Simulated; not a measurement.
**CrW₇S₁₆ (cell with a defect): density, localisation and related maps**

The calculation's input:

```
crystal:
  lattice:
    - [-6.3082356461, 0.0, 0.0]
    - [3.154117823, -5.4630923225, 0.0]
    - [0.0, 0.0, 12.1452389668]
  atoms:
    - { symbol: Cr, position: [0.3277353374, 0.1562503751, 0.7483916494], spin: 3.0 }
    - { symbol: W, position: [0.3333333333, 0.6666666667, 0.7498541533] }
    - { symbol: W, position: [0.8333333333, 0.1666666667, 0.7498541533] }
    - { symbol: W, position: [0.8333333333, 0.6666666667, 0.7498541533] }
    - { symbol: W, position: [0.1666666667, 0.3333333333, 0.2501458467] }
    - { symbol: W, position: [0.1666666667, 0.8333333333, 0.2501458467] }
    - { symbol: W, position: [0.6666666667, 0.3333333333, 0.2501458467] }
    - { symbol: W, position: [0.6666666667, 0.8333333333, 0.2501458467] }
    - { symbol: S, position: [0.3333333333, 0.1666666667, 0.1204864599] }
    - { symbol: S, position: [0.3333333333, 0.6666666667, 0.1204864599] }
    - { symbol: S, position: [0.8333333333, 0.1666666667, 0.1204864599] }
    - { symbol: S, position: [0.8333333333, 0.6666666667, 0.1204864599] }
    - { symbol: S, position: [0.1777487397, 0.3189208453, 0.6128298033] }
    - { symbol: S, position: [0.1601805629, 0.8211058441, 0.615160493] }
    - { symbol: S, position: [0.6641925693, 0.3389369662, 0.6219862702] }
    - { symbol: S, position: [0.6666666667, 0.8333333333, 0.6201982712] }
    - { symbol: S, position: [0.3333333333, 0.1666666667, 0.3798017288] }
    - { symbol: S, position: [0.3333333333, 0.6666666667, 0.3798017288] }
    - { symbol: S, position: [0.8333333333, 0.1666666667, 0.3798017288] }
    - { symbol: S, position: [0.8333333333, 0.6666666667, 0.3798017288] }
    - { symbol: S, position: [0.1667002916, 0.3362227221, 0.8855414003] }
    - { symbol: S, position: [0.1813954217, 0.8282923549, 0.8807274574] }
    - { symbol: S, position: [0.6584924782, 0.3339914208, 0.8809936027] }
    - { symbol: S, position: [0.6666666667, 0.8333333333, 0.8795135401] }
  host:
    lattice:
      - [3.154117823, 0.0, 0.0]
      - [-1.5770589115, 2.7315461613, 0.0]
      - [0.0, 0.0, 12.1452389668]
    atoms:
      - { symbol: W, position: [0.3333333333, 0.6666666667, 0.7498541533] }
      - { symbol: W, position: [0.6666666667, 0.3333333333, 0.2501458467] }
      - { symbol: S, position: [0.3333333333, 0.6666666667, 0.1204864599] }
      - { symbol: S, position: [0.6666666667, 0.3333333333, 0.6201982712] }
      - { symbol: S, position: [0.3333333333, 0.6666666667, 0.3798017288] }
      - { symbol: S, position: [0.6666666667, 0.3333333333, 0.8795135401] }
basis:
  ecutwfc: 420
  xc_grid: 2
kpoints:
  mp_grid: { grid: [3, 3, 2], shift: [0.0, 0.0, 0.5] }
hamiltonian:
  xc: pbe
  dispersion: d3bj
scf:
  occupations: { method: gaussian, width: 0.01 }
output:
  forces: true
  stress: false
  eigenvalues: true
  populations: true
  charged_corrections:
    defect_position: [0.33333333, 0.16666667, 0.74985415]
    epsilon: [[14.1708, 0.0, 0.0], [0.0, 14.1708, 0.0], [0.0, 0.0, 6.6521]]
  write_density: true
  write_potential: true
  elf: true
  volumetric_format: npy
magnetization:
  spin_polarized: true
relax:
  adjacent_minimum: "off"
  f_tol: 0.025
  max_steps: 45
```

Run with:

```sh
dft run input.yaml --threads 4 --pin off --max-ram 10240MiB --backend cpu --events-out ev --progress --plain --runs-dir out
```

The fields are those of the run's last geometry, not of the input's.

The program warned that a starting moment wasn't kept; spin-polarised, but the moments vanished.

Level of theory: DFT PBE+D3(BJ), scalar-relativistic, plane waves, PAW.

The density is the valence pseudo-density of a PAW calculation; it isn't the true density close to the nuclei.

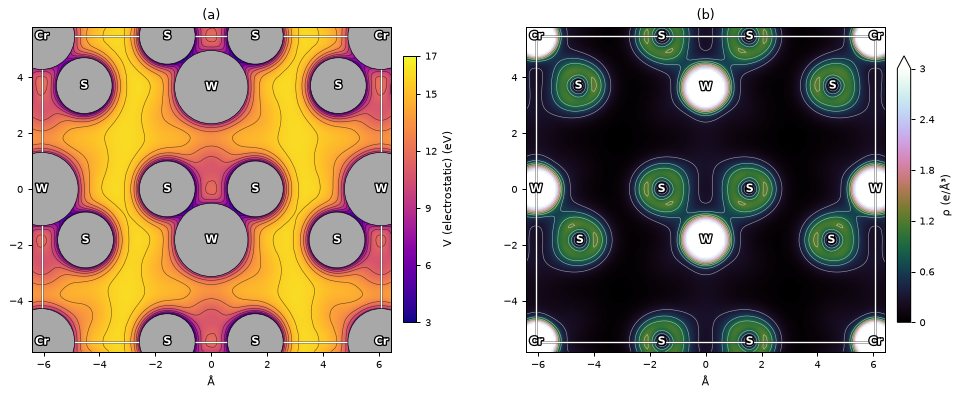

Figure 1. (a) electrostatic potential (local pseudopotential plus Hartree) felt by an electron; (b) valence charge density (pseudo) on the (110) plane of the calculation cell. Grey discs cover the atomic cores in the potential map.

Question: Read the bonding off the picture.

Answer:
- Atoms in the plane: Cr, W and S.
- Cr–S (2.33 Å): ρ is about 0.56 e/Å³ halfway.
- W–S (2.41 Å): ρ is about 0.63 e/Å³ halfway.
- Between the atoms the lowest density in this plane is 0.01 e/Å³.
- Outside the cores the potential energy rises away from the atoms and is highest about 1.9 Å from the nearest atoms; its zero is arbitrary.

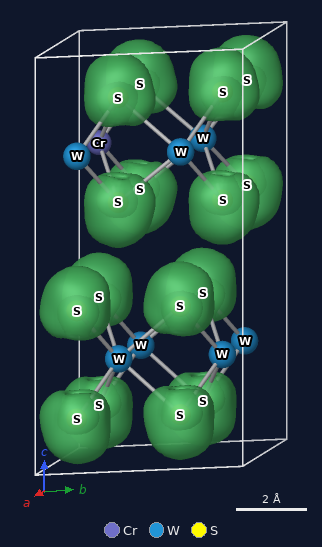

Figure 2. Isosurface of the electron localisation function at 0.75 (green), seen slightly off an axis. Only the valence region is drawn (cores and ρ < 0.01 e/Å³ removed). Sticks mark near contacts.

Question: What do the ELF domains correspond to?

Answer: The surface consists of 16 regions wrapped around S (the valence shell of each), counted in one cell of 24 atoms. Any copies at cell faces, edges or corners count once.


Cr–S (2.33 Å): the ELF peaks at about 0.85 in the valence shell of S, 0.8 Å from its nucleus, and is about 0.55 at the midpoint. W–S (2.40 Å): the ELF peaks at about 0.85 in the valence shell of S, 0.8 Å from its nucleus, and is about 0.50 at the midpoint.

Question: Does the calculation make it a metal, or give it a gap?

Answer: It is gapped, with a Kohn–Sham gap of 0.70 eV at the computed k-points (the band edges may lie off the mesh, which would make the gap smaller).

Run time: the PBE+D3(BJ) relaxation behind this (24 atoms in its input) took 7.5 min of wall time on 4 threads of AMD EPYC 7R43 (Zen 3), with a peak memory of 1.8 GiB. The machine was shared, and the program was a development build.
